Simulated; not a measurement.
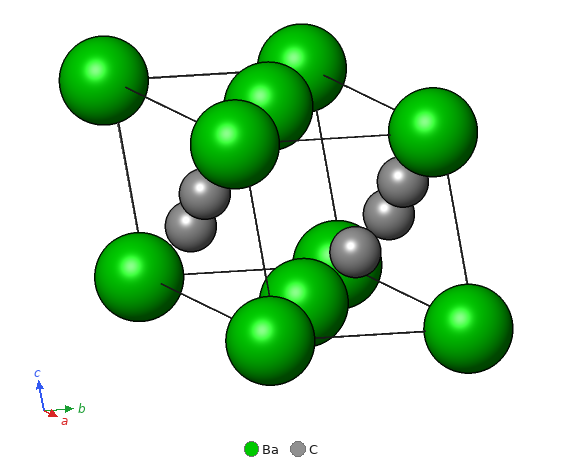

The crystal in a spheres-only representation, seen slightly off an axis. The wireframe shows the conventional unit cell.

The cell is given by a = 8.65 Å, b = 4.63 Å, c = 4.64 Å, α = 90.00°, β = 120.21°, γ = 90.00°.

The composition is BaC$_{2}$.

Question: State the lattice type.

Answer: Base-centred monoclinic.

Question: State the space group and its number.

Answer: C2 (No. 5), with Ba on 2a and C on 4c.

It goes back to a structure listed in the Materials Project. The cell was then strained or its atoms displaced on purpose. It was run through an electronic-structure code as a DFT input.

At this level of theory the cell isn't at rest (stretched, at -5 GPa), so its distances can differ from those at equilibrium, the more so the softer the solid.

Time and hardware: the PBEsol single point behind this (3 atoms in its input) took 22 s on one thread (processor not recorded). The program was a development build.
